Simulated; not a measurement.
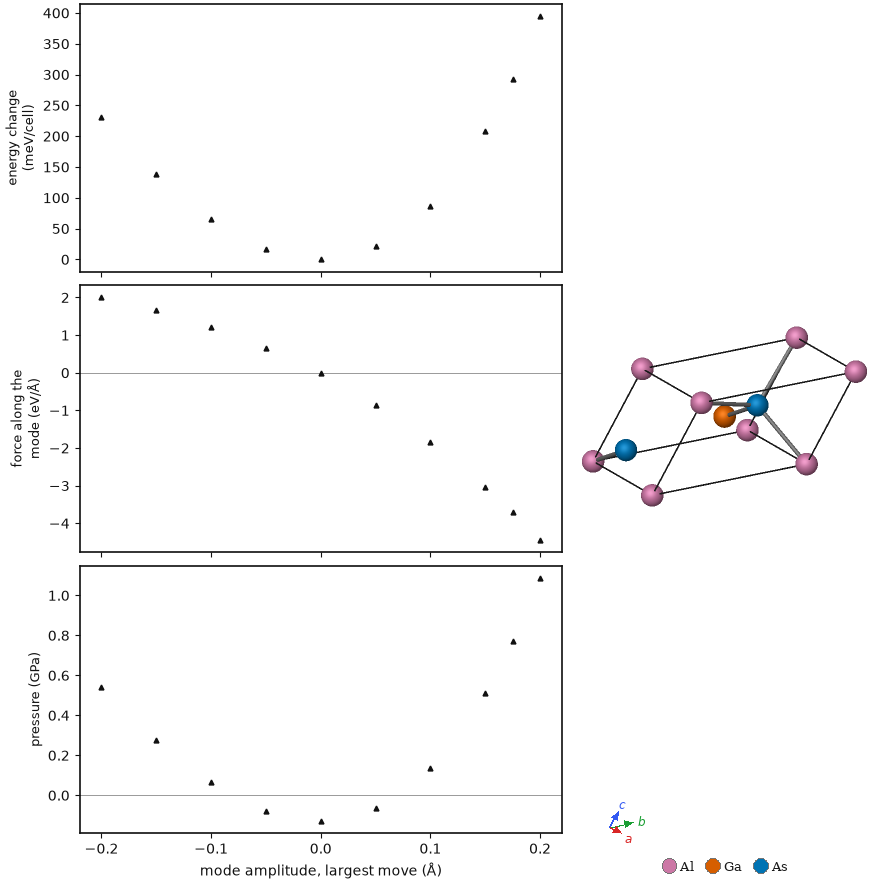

The figure shows the energy change, force along the mode and pressure against mode amplitude for AlGaAs₂, space group R3m (No. 160). The cell is drawn beside the plot.

Structure:
```
CELL_PARAMETERS angstrom
2.00566 1.15797 6.54588
-2.00566 1.15797 6.54588
0.00000 -2.31594 6.54588
ATOMIC_POSITIONS crystal
Al 0.99976 0.99976 0.99976
Ga 0.50013 0.50013 0.50013
As 0.12484 0.12484 0.12484
As 0.62527 0.62527 0.62527
```

Displacement pattern for amplitude 1 (x, y, z for each atom, in the order of the cell):
```
atom     x     y      z
 Al1  0.00  0.00   1.00
 Ga2  0.00  0.00  -0.01
 As3  0.00  0.00  -0.23
 As4  0.00  0.00  -0.12
```

Calculation: a normal mode of the cell frozen into a crystal at growing amplitude, by plane-wave density functional theory with PAW datasets, free energies less that of the undisturbed cell, pressure positive in compression; scalar-relativistic. Level: PBEsol, no spin polarisation.

wave cutoff 420 eV; k mesh 12×12×12; occupations Gaussian; smearing width 0.05 eV; k shift (0, 0, 0) (mesh steps); start as given.

Is the given structure stable along this path?

Answer. Yes: the energy rises on both sides of the starting structure, which is therefore a minimum along this path.

Read off the course of the force along the mode.

Answer. It falls from 2.01 eV/Å at mode amplitude −0.200 Å to −4.45 eV/Å at 0.200 Å, and changes sign near −0.001 Å.

Limits of the calculation: reference crystal is not relaxed.

The computed values:

```
mode amplitude, largest move (Å)  energy change (meV/cell)  force along the mode (eV/Å)  pressure (GPa)
                          -0.200                     230.5                         2.01           0.542
                          -0.150                     137.9                         1.67           0.276
                          -0.100                      64.9                         1.23           0.064
                          -0.050                      16.9                         0.67          -0.078
                           0.000                       0.0                        -0.02          -0.129
                           0.050                      21.0                        -0.85          -0.066
                           0.100                      87.5                        -1.85           0.137
                           0.150                     208.7                        -3.04           0.511
                           0.175                     292.9                        -3.71           0.772
                           0.200                     394.8                        -4.45           1.088
```

Run times: 10 of the runs behind this (PBEsol single point; inputs of 4 atoms) took 15 to 41 s of wall time each (median 16 s), on 1 to 2 threads of Intel Xeon Platinum 8124M (Skylake/Cascade Lake) or Intel Xeon Platinum 8488C (Sapphire Rapids). Launch command of the longest: `dft run input.yaml --threads 1 --pin off --max-ram 2560MiB --backend cpu --events-out ev --progress --plain --runs-dir out`. The hosts were shared with other jobs. The program was a development build.
